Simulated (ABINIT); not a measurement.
Run report: TiRh, band-structure run (part 4 of 4)

Continued. System: TiRh (2 atoms in the cell). Method: Kohn-Sham DFT of a periodic cell, PBEsol, PseudoDojo NC SR PBEsol v0.4.1 standard, no spin polarisation (ABINIT 10.8.3); cutoff 1197.3 eV, 9×9×9 k-mesh, fermi-dirac of 0.05 eV. The structure derives from a Materials Project entry.

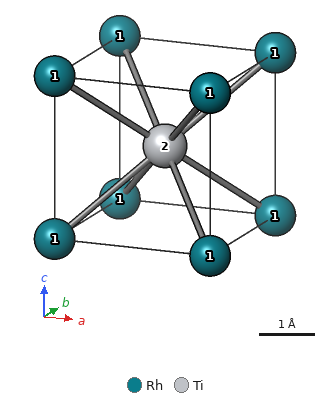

The structure as given in the input (ball-and-stick view of the cell of the calculation, seen slightly off an axis; atoms are numbered from 1 in the order of the input).

### What the program printed, continued
```
 cartesian coordinates (angstrom) at end:
    1      0.00000000000000     0.00000000000000     0.00000000000000
    2      1.55760100000000     1.55760100000000     1.55760100000000
 length scales=  1.889726125908  1.889726125908  1.889726125908 bohr
              =  1.000000000000  1.000000000000  1.000000000000 angstroms
 Eigenvalues (   eV  ) for nkpt=  39  k points:
 kpt#   1, nband= 25, wtk=  1.00000, kpt=  0.0000  0.0000  0.0000 (reduced coord)
 -65.33374  -43.85182  -33.21710  -33.21710  -33.21710  -20.10233  -20.10233  -20.10233
   5.97343    8.34684    8.34684   11.16619   11.16619   11.16619   14.27311   14.27311
  15.94596   15.94596   15.94596   21.97234   21.97234   21.97234   29.77545   29.80679
  31.16907
 kpt#   2, nband= 25, wtk=  1.00000, kpt=  0.0000  0.0833  0.0000 (reduced coord)
 -65.33337  -43.85083  -33.22225  -33.21646  -33.21646  -20.11643  -20.10198  -20.10198
   6.10863    8.40633    8.43586   11.14350   11.14350   11.20180   14.16970   14.31052
  15.73590   15.73590   15.88996   21.41642   22.34329   22.34329   29.72210   29.91646
  31.04677
 kpt#   3, nband= 25, wtk=  1.00000, kpt=  0.0000  0.1667  0.0000 (reduced coord)
 -65.33237  -43.84813  -33.23633  -33.21473  -33.21473  -20.15479  -20.10103  -20.10103
   6.50036    8.57943    8.68562   11.08370   11.08370   11.30324   13.87739   14.40585
  15.24140   15.24140   15.73307   20.13277   23.31781   23.31781   29.59413   29.87998
  30.77996
 kpt#   4, nband= 25, wtk=  1.00000, kpt=  0.0000  0.2500  0.0000 (reduced coord)
 -65.33100  -43.84445  -33.25549  -33.21237  -33.21237  -20.20684  -20.09972  -20.09972
   7.10272    8.84781    9.04563   11.00735   11.00735   11.45349   13.44822   14.49952
  14.68413   14.68413   15.50778   18.67660   24.66535   24.66535   29.40928   29.57815
  30.53853
 kpt#   5, nband= 25, wtk=  1.00000, kpt=  0.0000  0.3333  0.0000 (reduced coord)
 -65.32963  -43.84077  -33.27462  -33.21001  -33.21001  -20.25848  -20.09843  -20.09843
   7.81883    9.17117    9.43878   10.93747   10.93747   11.62094   12.96646   14.20927
  14.20927   14.46472   15.26608   17.43894   26.22061   26.22061   29.22623   29.27801
  30.37571
 kpt#   6, nband= 25, wtk=  1.00000, kpt=  0.0000  0.4167  0.0000 (reduced coord)
 -65.32863  -43.83807  -33.28856  -33.20827  -33.20827  -20.29603  -20.09748  -20.09748
   8.45669    9.46679    9.77260   10.89071   10.89071   11.75804   12.55641   13.89625
  13.89625   14.18937   15.07512   16.73025   27.84785   27.84785   29.10004   29.20517
  30.29184
 kpt#   7, nband= 25, wtk=  1.00000, kpt=  0.0000  0.5000  0.0000 (reduced coord)
 -65.32826  -43.83708  -33.29366  -33.20763  -33.20763  -20.30972  -20.09713  -20.09713
   8.72404    9.59565    9.91945   10.87459   10.87459   11.81212   12.38600   13.78727
  13.78727   13.97844   15.00142   16.54166   29.02455   29.02455   29.05581   29.46864
  29.62906
 kpt#   8, nband= 25, wtk=  1.00000, kpt=  0.0833  0.5000  0.0000 (reduced coord)
 -65.32791  -43.83569  -33.29389  -33.21367  -33.20713  -20.30674  -20.10855  -20.09576
   8.77962    9.63542    9.72249   10.79235   11.02056   11.56539   12.61992   13.58724
  14.06554   14.24331   15.09655   16.54644   27.40533   27.98981   29.09801   29.18081
  29.75203
 kpt#   9, nband= 25, wtk=  1.00000, kpt=  0.1667  0.5000  0.0000 (reduced coord)
 -65.32694  -43.83190  -33.29449  -33.23010  -33.20575  -20.29859  -20.13963  -20.09202
   8.82548    9.30278    9.88363   10.58397   11.07665   11.44053   13.14648   13.40502
  14.58183   14.64086   15.34067   16.54806   25.62688   26.38325   28.80973   29.25668
  29.30840
 kpt#  10, nband= 25, wtk=  1.00000, kpt=  0.2500  0.5000  0.0000 (reduced coord)
 -65.32561  -43.82671  -33.29534  -33.25249  -33.20386  -20.28749  -20.18183  -20.08691
   8.73865    8.86838   10.32912   10.47488   10.59464   12.09229   13.30624   13.73220
  14.82039   15.24221   15.64557   16.50623   24.02813   24.91212   28.29260   28.55174
  29.62600
 kpt#  11, nband= 25, wtk=  1.00000, kpt=  0.3333  0.5000  0.0000 (reduced coord)
 -65.32428  -43.82152  -33.29619  -33.27481  -33.20197  -20.27641  -20.22373  -20.08179
   8.51699    8.59905   10.09982   10.21321   11.31213   12.89894   13.27441   14.23723
  14.82429   15.74428   15.92644   16.35500   22.74117   23.71331   27.73962   27.84784
  29.98002
 kpt#  12, nband= 25, wtk=  1.00000, kpt=  0.4167  0.5000  0.0000 (reduced coord)
 -65.32331  -43.81771  -33.29681  -33.29109  -33.20059  -20.26831  -20.25423  -20.07804
   8.29267    8.48850    9.94451    9.97213   12.20001   13.30918   13.71004   14.50339
  14.56902   16.05634   16.07452   16.12054   21.91535   22.92609   27.30968   27.33436
  30.29185
 kpt#  13, nband= 25, wtk=  1.00000, kpt=  0.5000  0.5000  0.0000 (reduced coord)
 -65.32296  -43.81632  -33.29705  -33.29705  -33.20008  -20.26535  -20.26535  -20.07666
   8.21586    8.44756    9.88991    9.88991   12.65739   13.43218   14.13900   14.13900
  14.67289   15.83139   16.18956   16.18956   21.63628   22.65332   27.14654   27.14654
  30.53567
 kpt#  14, nband= 25, wtk=  1.00000, kpt=  0.4375  0.4375  0.0000 (reduced coord)
 -65.32336  -43.81789  -33.29401  -33.29310  -33.20066  -20.26201  -20.25931  -20.07820
   8.29413    8.49717    9.93410    9.99923   12.19747   13.06074   14.01098   14.31303
  14.57295   16.00038   16.16635   16.17694   21.84265   23.03231   27.34111   27.34739
  30.06582
 kpt#  15, nband= 25, wtk=  1.00000, kpt=  0.3750  0.3750  0.0000 (reduced coord)
 -65.32452  -43.82228  -33.28534  -33.28226  -33.20233  -20.25128  -20.24203  -20.08234
   8.40513    8.68938   10.06169   10.31082   11.36080   12.13625   13.83363   14.32079
  14.42460   15.51472   16.14208   17.04142   21.96385   24.35630   27.86225   27.90107
  28.96050
 kpt#  16, nband= 25, wtk=  1.00000, kpt=  0.3125  0.3125  0.0000 (reduced coord)
 -65.32625  -43.82858  -33.27237  -33.26711  -33.20493  -20.23184  -20.21598  -20.08785
   8.31938    8.97684   10.25761   10.52032   10.76518   11.21878   13.73647   14.07153
  14.41133   14.92967   16.09312   18.14814   21.94667   26.19333   27.58372   28.50832
  28.75282
 kpt#  17, nband= 25, wtk=  1.00000, kpt=  0.2500  0.2500  0.0000 (reduced coord)
 -65.32831  -43.83559  -33.25707  -33.25091  -33.20812  -20.20363  -20.18496  -20.09332
   7.88826    9.07356    9.77511   10.49678   10.80418   11.22167   13.88735   13.93422
  14.36231   14.50334   16.04110   19.28584   21.90081   26.13697   28.03679   29.16779
  29.75175
 kpt#  18, nband= 25, wtk=  1.00000, kpt=  0.1875  0.1875  0.0000 (reduced coord)
 -65.33037  -43.84215  -33.24176  -33.23650  -33.21144  -20.16963  -20.15361  -20.09767
   7.20647    8.88926    9.16580   10.74516   10.87806   11.44738   13.91809   14.31765
  14.39907   14.52301   15.99662   20.33595   21.87180   24.70960   29.22249   30.03726
  30.60446
 kpt#  19, nband= 25, wtk=  1.00000, kpt=  0.1250  0.1250  0.0000 (reduced coord)
 -65.33214  -43.84738  -33.22880  -33.22572  -33.21436  -20.13620  -20.12677  -20.10048
   6.56051    8.62435    8.71569   10.96324   11.04214   11.37950   14.04092   14.28952
  15.02517   15.09545   15.96622   21.19697   21.88591   23.39807   29.64874   30.56287
  30.85118
 kpt#  20, nband= 25, wtk=  1.00000, kpt=  0.0625  0.0625  0.0000 (reduced coord)
 -65.33332  -43.85069  -33.22013  -33.21923  -33.21638  -20.11147  -20.10870  -20.10191
   6.12522    8.42123    8.43979   11.11289   11.13840   11.23109   14.20079   14.27653
  15.65261   15.70346   15.95048   21.76999   21.93876   22.38162   29.77227   29.97556
  31.17346
 kpt#  21, nband= 25, wtk=  1.00000, kpt=  0.0000  0.0000  0.0000 (reduced coord)
 -65.33374  -43.85182  -33.21710  -33.21710  -33.21710  -20.10233  -20.10233  -20.10233
   5.97343    8.34684    8.34684   11.16619   11.16619   11.16619   14.27311   14.27311
  15.94596   15.94596   15.94596   21.97234   21.97234   21.97234   29.77545   29.80679
  31.16907
 kpt#  22, nband= 25, wtk=  1.00000, kpt=  0.0500  0.0500  0.0500 (reduced coord)
 -65.33333  -43.85072  -33.21881  -33.21881  -33.21797  -20.10891  -20.10630  -20.10630
   6.11919    8.42729    8.42729   11.12257   11.12257   11.23632   14.24072   14.24072
  15.58720   15.86960   15.86960   21.97710   21.97710   22.11689   29.87038   29.94767
  31.21213
 kpt#  23, nband= 25, wtk=  1.00000, kpt=  0.1000  0.1000  0.1000 (reduced coord)
 -65.33217  -43.84744  -33.22379  -33.22379  -33.22105  -20.12614  -20.11783  -20.11783
   6.53943    8.65951    8.65951   10.98775   10.98775   11.38246   14.17830   14.17830
  14.82304   15.66259   15.66259   21.96233   21.96233   22.37470   30.18174   30.29806
  31.13453
 kpt#  24, nband= 25, wtk=  1.00000, kpt=  0.1500  0.1500  0.1500 (reduced coord)
 -65.33037  -43.84202  -33.23148  -33.23148  -33.22726  -20.14827  -20.13581  -20.13581
   7.18523    9.01620    9.01620   10.76374   10.76374   11.35003   14.15609   14.15609
  14.30962   15.37724   15.37724   21.87526   21.87526   22.53743   30.18874   30.20104
  31.15037
 kpt#  25, nband= 25, wtk=  1.00000, kpt=  0.2000  0.2000  0.2000 (reduced coord)
 -65.32812  -43.83476  -33.24104  -33.24104  -33.23692  -20.17007  -20.15853  -20.15853
   7.97856    9.45192    9.45192   10.48217   10.48217   10.89909   14.20754   14.20754
  14.55113   15.08027   15.08027   21.70062   21.70062   22.57109   29.23524   29.23525
  32.04542
 kpt#  26, nband= 25, wtk=  1.00000, kpt=  0.2500  0.2500  0.2500 (reduced coord)
 -65.32565  -43.82630  -33.25148  -33.25148  -33.24902  -20.18973  -20.18388  -20.18388
   8.79016    9.88056    9.88056   10.22958   10.22958   10.35271   14.23357   14.23357
  14.90590   14.90590   15.38990   21.48611   21.48611   22.51565   28.02783   28.02783
  30.04714
 kpt#  27, nband= 25, wtk=  1.00000, kpt=  0.3000  0.3000  0.3000 (reduced coord)
 -65.32319  -43.81757  -33.26174  -33.26174  -33.26140  -20.20947  -20.20947  -20.20855
   9.25683    9.86620    9.86620   10.28934   10.44435   10.44435   14.02175   14.02175
  15.04331   15.04331   16.54440   21.32449   21.32449   22.40679   26.80204   26.80204
  27.71485
 kpt#  28, nband= 25, wtk=  1.00000, kpt=  0.3500  0.3500  0.3500 (reduced coord)
 -65.32098  -43.80965  -33.27184  -33.27085  -33.27085  -20.23283  -20.23283  -20.22813
   9.24586    9.68829    9.68829   10.83945   10.84854   10.84854   13.66063   13.66063
  15.34373   15.34373   17.87525   21.31852   21.31852   22.25181   25.63652   25.63656
  25.80530
 kpt#  29, nband= 25, wtk=  1.00000, kpt=  0.4000  0.4000  0.4000 (reduced coord)
 -65.31924  -43.80341  -33.27901  -33.27797  -33.27797  -20.25158  -20.25158  -20.24742
   9.28655    9.56875    9.56875   11.21980   11.21980   11.34785   13.26010   13.26010
  15.63460   15.63460   19.32213   21.54402   21.54402   22.03659   24.47284   24.55826
  24.55826
 kpt#  30, nband= 25, wtk=  1.00000, kpt=  0.4500  0.4500  0.4500 (reduced coord)
 -65.31813  -43.79946  -33.28286  -33.28249  -33.28249  -20.26374  -20.26374  -20.26229
   9.41530    9.50664    9.50664   11.53486   11.53486   11.61743   12.89506   12.89506
  15.83104   15.83104   20.83775   21.84153   22.02021   22.02021   23.58085   23.58117
  23.73373
 kpt#  31, nband= 25, wtk=  1.00000, kpt=  0.5000  0.5000  0.5000 (reduced coord)
 -65.31775  -43.79812  -33.28404  -33.28404  -33.28404  -20.26795  -20.26795  -20.26795
   9.48816    9.48816    9.48816   11.68680   11.68680   11.68680   12.71997   12.71997
  15.89882   15.89882   21.49148   22.64438   22.64438   22.64438   22.79382   22.79382
  22.79382
 kpt#  32, nband= 25, wtk=  1.00000, kpt=  0.4375  0.5000  0.4375 (reduced coord)
 -65.31814  -43.79951  -33.28500  -33.28155  -33.28113  -20.26782  -20.26149  -20.25991
   9.40655    9.50314    9.51520   11.42539   11.49385   11.78980   12.80686   12.96512
  15.79618   15.86219   21.00255   21.26094   21.98876   22.76324   22.95028   23.51991
  24.27577
 kpt#  33, nband= 25, wtk=  1.00000, kpt=  0.3750  0.5000  0.3750 (reduced coord)
 -65.31927  -43.80351  -33.28750  -33.27431  -33.27287  -20.26818  -20.24308  -20.23767
   9.23639    9.55319    9.59908   10.96590   11.05075   12.00395   12.97481   13.36590
  15.50156   15.77064   19.79665   19.89941   22.35256   23.12798   23.40177   23.85484
  26.08004
 kpt#  34, nband= 25, wtk=  1.00000, kpt=  0.3125  0.5000  0.3125 (reduced coord)
 -65.32097  -43.80962  -33.29050  -33.26297  -33.26050  -20.27077  -20.21547  -20.20622
   9.09829    9.65161    9.73297   10.52839   10.54222   12.15571   13.15158   13.68374
  15.04791   15.67544   18.59459   18.71333   23.02632   23.75261   24.10441   24.34413
  28.09171
 kpt#  35, nband= 25, wtk=  1.00000, kpt=  0.2500  0.5000  0.2500 (reduced coord)
 -65.32298  -43.81698  -33.29293  -33.24879  -33.24589  -20.27702  -20.18283  -20.17197
   9.06755    9.72736    9.81446   10.16858   10.27750   12.12170   13.32369   13.85938
  14.47757   15.62019   17.43458   17.72851   23.90409   24.63334   25.00464   25.04476
  30.26630
 kpt#  36, nband= 25, wtk=  1.00000, kpt=  0.1875  0.5000  0.1875 (reduced coord)
 -65.32500  -43.82453  -33.29417  -33.23374  -33.23127  -20.28673  -20.15010  -20.14082
   9.17430    9.36337    9.90145   10.05315   10.55475   11.88374   13.48103   13.83976
  13.90360   15.55475   16.32148   17.00805   24.96179   25.73075   25.96829   26.04727
  31.84614
 kpt#  37, nband= 25, wtk=  1.00000, kpt=  0.1250  0.5000  0.1250 (reduced coord)
 -65.32671  -43.83107  -33.29429  -33.22030  -33.21886  -20.29769  -20.12229  -20.11685
   9.02024    9.41214    9.72452   10.36352   11.02663   11.50877   13.19564   13.61021
  13.86696   15.28630   15.35783   16.64613   26.20328   26.96674   27.11048   27.17410
  32.12843
 kpt#  38, nband= 25, wtk=  1.00000, kpt=  0.0625  0.5000  0.0625 (reduced coord)
 -65.32786  -43.83551  -33.29390  -33.21098  -33.21056  -20.30640  -20.10367  -20.10208
   8.79950    9.62658    9.72636   10.69710   11.10026   11.53992   12.64086   13.70660
  13.81182   14.41788   15.10777   16.55257   27.63144   28.21532   28.30556   28.43808
  30.95691
 kpt#  39, nband= 25, wtk=  1.00000, kpt=  0.0000  0.5000  0.0000 (reduced coord)
 -65.32826  -43.83708  -33.29366  -33.20763  -33.20763  -20.30972  -20.09713  -20.09713
   8.72404    9.59565    9.91945   10.87459   10.87459   11.81212   12.38600   13.78727
  13.78727   13.97844   15.00142   16.54166   29.02455   29.02455   29.05581   29.46864
  29.62906

== END DATASET(S) ==============================================================
================================================================================

 -outvars: echo values of variables after computation  --------
            acell      1.8897261259E+00  1.8897261259E+00  1.8897261259E+00 Bohr
           etotal1    -1.7656919488E+02
            fcart1    -0.0000000000E+00 -0.0000000000E+00 -0.0000000000E+00
                      -0.0000000000E+00 -0.0000000000E+00 -0.0000000000E+00
            rprim      3.1152020000E+00  0.0000000000E+00  0.0000000000E+00
                       0.0000000000E+00  3.1152020000E+00  0.0000000000E+00
                       0.0000000000E+00  0.0000000000E+00  3.1152020000E+00
           strten1     2.6949523389E-04  2.6949523389E-04  2.6949523389E-04
                       0.0000000000E+00  0.0000000000E+00  0.0000000000E+00
           xangst      0.0000000000E+00  0.0000000000E+00  0.0000000000E+00
                       1.5576010000E+00  1.5576010000E+00  1.5576010000E+00
             xred      0.0000000000E+00  0.0000000000E+00  0.0000000000E+00
                       5.0000000000E-01  5.0000000000E-01  5.0000000000E-01
 Calculation completed.
```

This output came from the following input.

### Input file
```
# Datasets: ground state, then fixed potential
ndtset 2

# Pseudopotentials
pp_dirpath "./"
pseudos "Rh.upf, Ti.upf"

# Structure
acell 3*1.0 Angstrom
rprim
     3.1152020000     0.0000000000     0.0000000000
     0.0000000000     3.1152020000     0.0000000000
     0.0000000000     0.0000000000     3.1152020000
ntypat 2
znucl 45 22
natom 2
typat 1 2
xred
     0.0000000000     0.0000000000     0.0000000000
     0.5000000000     0.5000000000     0.5000000000

# Plane-wave basis
ecut 44.0

# Exchange and correlation
ixc -116133

# Bands and occupations
occopt 3
tsmear 0.05 eV

# SCF cycle
nstep 100

# Output
iomode 3
prtwf 0
prteig 0
prtebands 0
enunit 1
prtden1 1

# Dataset 1
kptopt1 1
ngkpt1 9 9 9
nshiftk1 1
shiftk1 0.0 0.0 0.0
nband1 19
tolvrs1 1.0e-10

# Dataset 2: bands along G-X-M-G-R-X
iscf2 -2
getden2 1
nband2 25
nbdbuf2 4
tolwfr2 1.0e-11
kptopt2 -5
ndivsm2 6
prteig2 1
kptbounds2
     0.0000000000     0.0000000000     0.0000000000
     0.0000000000     0.5000000000     0.0000000000
     0.5000000000     0.5000000000     0.0000000000
     0.0000000000     0.0000000000     0.0000000000
     0.5000000000     0.5000000000     0.5000000000
     0.0000000000     0.5000000000     0.0000000000
```

Launch command:
```bash
abinit run.abi > log 2>&1
```

### Key numbers

- outcome: converged
- space group (tolerance 0.01 Å): Pm-3m (221)
- electrons treated: 29
- free energy: −4804.6926 eV
- Fermi energy of the self-consistent step: 13.520 eV
- gap on the k-point mesh: none (metallic)
- pressure: −7.93 GPa
- largest force (length of the vector): under 0.001 eV/Å
- hardware: 1 thread of Arm Neoverse V1, 24 GiB of memory available, shared host
- wall time: 2.1 min
- peak memory: 0.11 GiB

### Notes

The cell is under a tension of 7.9 GPa at this level, so it is not at its equilibrium volume.
